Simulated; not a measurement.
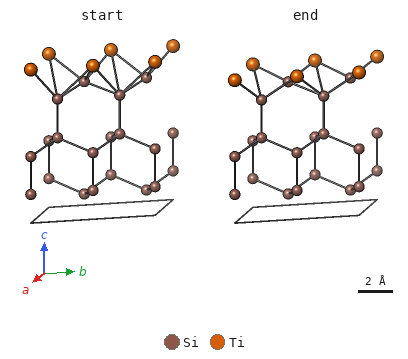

The structure of a slab of composition TiSi$_{6}$ (cut from the Fd-3m phase) before (left) and after (right) a constrained relaxation, at one scale.

The picture is a ball-and-stick view of the 1 × 2 repeat of the cell, outlined in the plane, without the vacuum, seen slightly off an axis.

Case: Ti put at a hollow Si-Si site. The slab is the (1 1 1) face of Si with Ti on it. 3 atoms are held fixed.

The calculation used an electronic-structure code, DFT PBEsol, scalar-relativistic, plane waves, PAW. (plane-wave cutoff 420 eV; k-point mesh 9 × 9 × 1; occupations gaussian; smearing width 0.05 eV; collinear spin; dipole correction; atoms relaxed in a fixed cell; force threshold 0.03 eV/Å; at most 70 steps)

Question: What changed between the two?

Answer: The Ti atom moves most: 0.66 Å along the normal (−c). By element the largest moves are Ti 0.66 Å, Si 0.06 Å. The cell stays as it was. Near-neighbour distances that change, for instance: Si–Ti 3.148 → 2.755 Å, Si–Ti 2.712 → 2.399 Å, Si–Si 2.412 → 2.353 Å, Si–Si 2.318 → 2.332 Å. Among the angles between lasting bonds that change: Si–Ti–Si 99.7° → 121.2°, Si–Ti–Si 90.2° → 106.4°, Ti–Si–Ti 90.2° → 106.4°. Over 5 geometry steps the energy falls by 0.736 eV per cell of the calculation. Largest force component left free by the constraints: 1.4 eV/Å at the start, 0.02 eV/Å at the end.

Limits of the set-up: the periodic images lie only 3.8 Å apart, so the values are limited by the cell's size.

Cost: the PBEsol relaxation behind this (7 atoms in its input) took 1.7 min on one thread of Intel Xeon 6975P-C (Granite Rapids), with a peak memory of 0.7 GiB. The command was `dft run input.yaml --threads 1 --pin off --max-ram 2560MiB --backend cpu --events-out ev --progress --plain --runs-dir out`. The host was shared with other jobs. The program was a development build.
